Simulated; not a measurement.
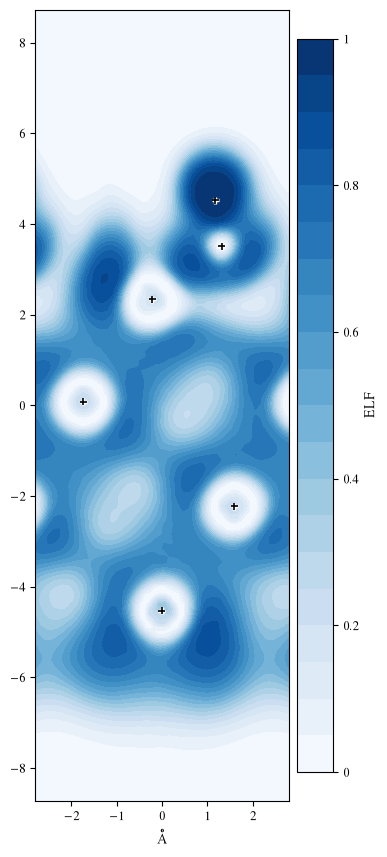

The electron localisation function on a plane through atoms (crosses mark nuclei in the plane).

Level of theory: DFT PBEsol, scalar-relativistic, plane waves, PAW.

Candidates:
A. BN (slab), a = 2.50 Å, b = 7.45 Å, c = 27.09 Å, α = 90.00°, β = 90.00°, γ = 99.67°. 
B. Ti4Al4HN (slab), a = 2.80 Å, b = 4.91 Å, c = 26.90 Å, α = 90.00°, β = 90.00°, γ = 90.00°. Relaxed with some atoms held in place (force components of up to 0.4 eV/Å remain on those); computed without spin polarisation.

### Which candidate gave the map?

Candidate B: Ti4Al4HN on the (100) plane of the calculation cell, a cut from vacuum to vacuum, which holds Al, N and H. N–H (1.02 Å): the ELF climbs to about 1 towards the hydrogen, as it does in any bond to H: an ordinary covalent bond to hydrogen. Al–N (1.94 Å): the ELF peaks at about 0.85 in the valence shell of N, 0.7 Å from its nucleus, and is about 0.80 at the midpoint.

Time and hardware: of two timed runs behind this (PBEsol relaxation; inputs of 10 to 24 atoms), the shorter needed 6.4 min of wall time and the longer 18 min, on 2 threads of Arm Neoverse V2. The hosts were shared with other jobs. The program was a development build.
